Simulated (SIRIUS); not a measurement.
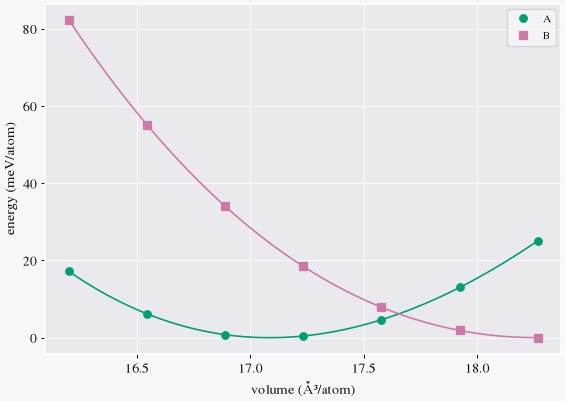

The figure compares two calculations of the energy against volume, each curve from its own zero. The first is for ScS, space group Fm-3m (No. 225).

The cell holds 2 atoms.

Method: all-electron LAPW DFT, no spin polarisation; energies at scaled volumes of the given cell, shape and fractions fixed, counted from the fit's minimum, third-order Birch-Murnaghan fit (SIRIUS 7.12.0). Level: WC.

```json
{"setting": "k mesh", "value": "9×9×9"}
{"setting": "occupations", "value": "Fermi–Dirac"}
{"setting": "smearing width", "value": "0.05 eV"}
{"setting": "potentials", "value": "all electron FP LAPW"}
{"setting": "program settings", "value": "basis apw+lo standard, gk cutoff 3.67 1/bohr, pw cutoff 20 1/bohr"}
```

In the second, the level changes from WC to RPBE.

Which of A and B is the second calculation, and what did the change do?

B. The equilibrium volume rises from 17.09 to 18.26 Å³/atom (+6.8 %) and the bulk modulus falls from 110 to 93 GPa (−15 %).

For RPBE, limits of the calculation: the fit and the printed pressures don't fully agree, or the minimum lies near the end of the range.

V0 and the bulk modulus come from third-order Birch–Murnaghan fits.

Wall times with 2 atoms in the input: WC equation of state, 4.7 min; RPBE equation of state, 4.7 min. They ran on one thread of Arm Neoverse V1. The times give a sense of scale, and aren't a controlled comparison. The hosts were shared with other jobs, which can slow a run.
